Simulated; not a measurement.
System: Si₂W, space group I4/mmm (No. 139).

Starting cell:
```
W Si
1.0
    -1.60690    1.60690    3.91495
     1.60690   -1.60690    3.91495
     1.60690    1.60690   -3.91495
W Si
1 2
Cartesian
  0.0000 0.0000 0.0000
  0.0000 0.0000 5.2092
  0.0000 0.0000 2.6207
```

Calculation: all-electron LAPW DFT, no spin polarisation; energies at scaled volumes of the given cell, shape and fractions fixed, counted from the fit's minimum, third-order Birch-Murnaghan fit. Level: LDA.

- k mesh: 12×12×12
- occupations: Fermi–Dirac
- smearing width: 0.05 eV
- potentials: all electron LAPW, scalar relativistic
- program settings: basis error eV/atom 0.002

Describe the result: the energy and pressure against volume. The volume takes the values 12.67, 12.94, 13.21, 13.48, 13.75, 14.02, 14.29 Å³/atom.

A third-order Birch–Murnaghan fit gives V0 = 13.14 Å³/atom, B0 = 241 GPa and B′ = 4.4. The energy is 13.55 meV/atom at volume 12.67 Å³/atom and 64.83 meV/atom at 14.29 Å³/atom; the lowest computed point is at volume 13.21 Å³/atom (0.27 meV/atom), in a single well. The pressure falls from 9.54 GPa at volume 12.67 Å³/atom to −16.78 GPa at 14.29 Å³/atom, and changes sign near 13.14 Å³/atom.

```tsv
volume (Å³/atom)	energy (meV/atom)	pressure (GPa)
12.67	13.55	9.54
12.94	2.38	3.86
13.21	0.27	-1.23
13.48	6.26	-5.79
13.75	19.52	-9.87
14.02	39.26	-13.52
14.29	64.83	-16.78
```

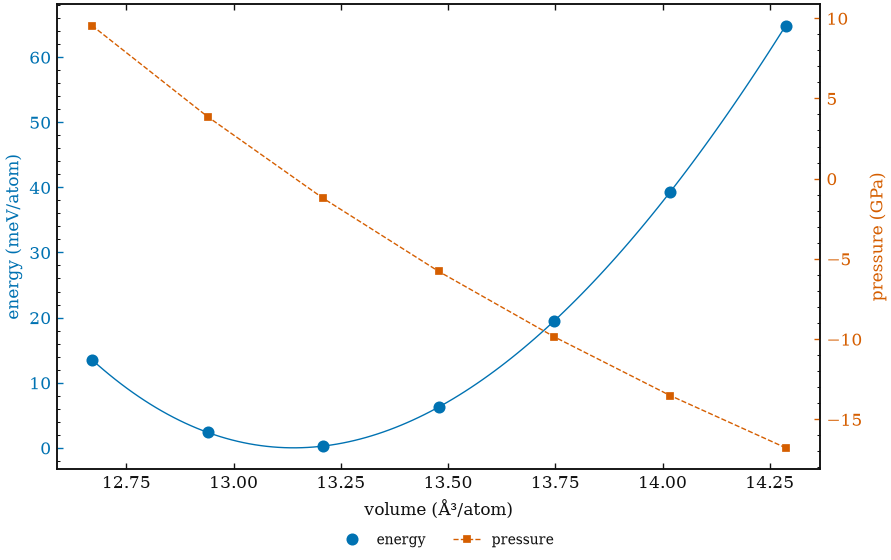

Keep in mind: the atomic fractions, and in a volume scan the shape, are frozen while scaling, which makes layered, chain and framework solids too stiff.

Run time: a run of the LDA equation of state behind this (3 atoms in its input) took 53 s on 2 threads of AMD EPYC 9R45 (Zen 5). The host was shared, so the time is rough. The program was a development build.
